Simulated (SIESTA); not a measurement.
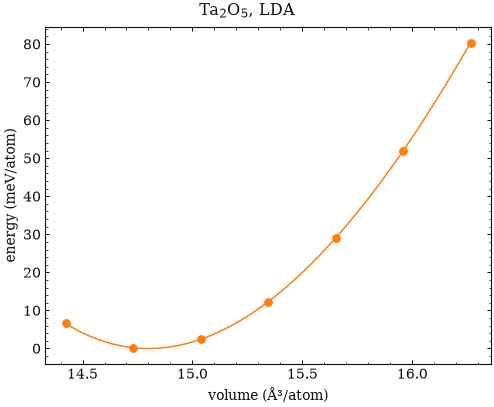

Plotted: energy against volume for Ta₂O₅, space group P1 (No. 1).

Cell as given: a = 3.401 Å, b = 3.860 Å, c = 8.212 Å, α = 90.75°, β = 94.89°, γ = 90.12°; 7 atoms.

Computed with SIESTA 5.4.2: DFT in numerical atomic orbitals with pseudopotentials, no spin polarisation; energies at scaled volumes of the given cell, shape and fractions fixed, counted from the fit's minimum, third-order Birch-Murnaghan fit. Level: LDA.

k mesh 6×5×3; occupations Fermi–Dirac; smearing width 0.05 eV; potentials PseudoDojo 0.4 standard, converted to PSML, two zetas on semicore shells; program settings basis DZP, mesh cutoff 800 Ry.

This calculation gives: equilibrium volume 14.80 Å³/atom and bulk modulus 210 GPa.

Now the level changes from LDA to PBEsol. What happens?

The equilibrium volume rises from 14.80 to 15.15 Å³/atom (+2.4 %) and the bulk modulus falls from 210 to 197 GPa (−6.2 %).

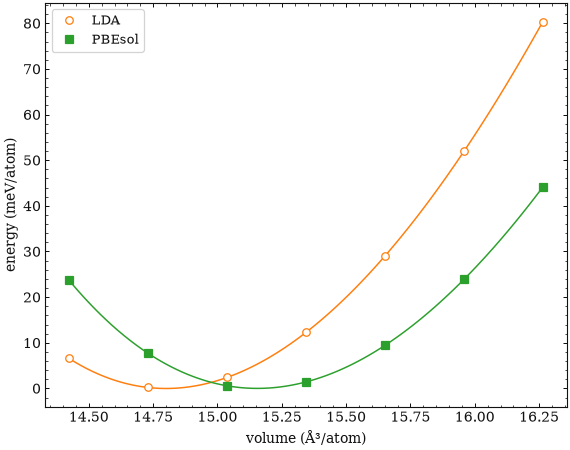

The two results together.

For both, limits of the calculation: mulliken charges of long orbitals; short basis over semicore shells; the atomic fractions, and in a volume scan the shape, are frozen while scaling, which makes layered, chain and framework solids too stiff.

V0 and the bulk modulus come from third-order Birch–Murnaghan fits.

Wall time of the runs with 7 atoms in the input: PBEsol single point (7 runs), 4.3 to 5.7 min each; LDA single point (7 runs), 4.4 to 6.1 min each; PBEsol equation of state, 35 min; LDA equation of state, 35 min. They ran on one thread of Intel Xeon at 2.5 GHz (Skylake/Cascade Lake). This isn't a like-for-like benchmark. The hosts were shared, so the times are rough.
